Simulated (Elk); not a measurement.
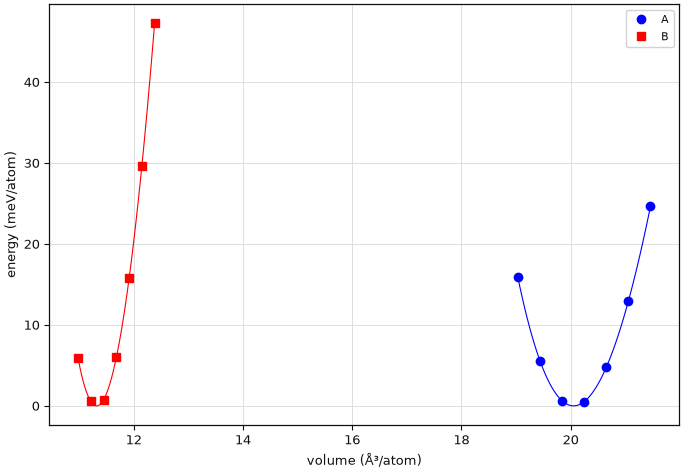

The figure compares two calculations of the energy against volume, each curve from its own zero. The first is for BP, space group F-43m (No. 216).

The cell holds 2 atoms.

Computed with Elk 11.2.3 (patched build): all-electron LAPW DFT, no spin polarisation; energies at scaled volumes of the given cell, shape and fractions fixed, counted from the fit's minimum, third-order Birch-Murnaghan fit. Level: LDA.

- k mesh: 10×10×10
- occupations: Fermi–Dirac
- smearing width: 0.05 eV
- potentials: APW+lo converged
- program settings: rgkmax 10

In the second, B is replaced by Al on all its sites, which gives AlP in the same structure. The second calculation uses k mesh 8×8×8.

Q: Which of A and B is the second calculation, and what did the change do?

A: A. The equilibrium volume rises from 11.32 to 20.05 Å³/atom (+77 %) and the bulk modulus falls from 176 to 90 GPa (−49 %).

V0 and the bulk modulus come from third-order Birch–Murnaghan fits.

Cost: of two timed runs behind this (LDA equation of state; inputs of 2 atoms), the shorter needed 7.1 min of wall time and the longer 14 min, on 4 threads of Intel Xeon 6975P-C (Granite Rapids) or Intel Xeon at 2.5 GHz (Skylake/Cascade Lake). The hosts were shared with other jobs, which can slow a run.
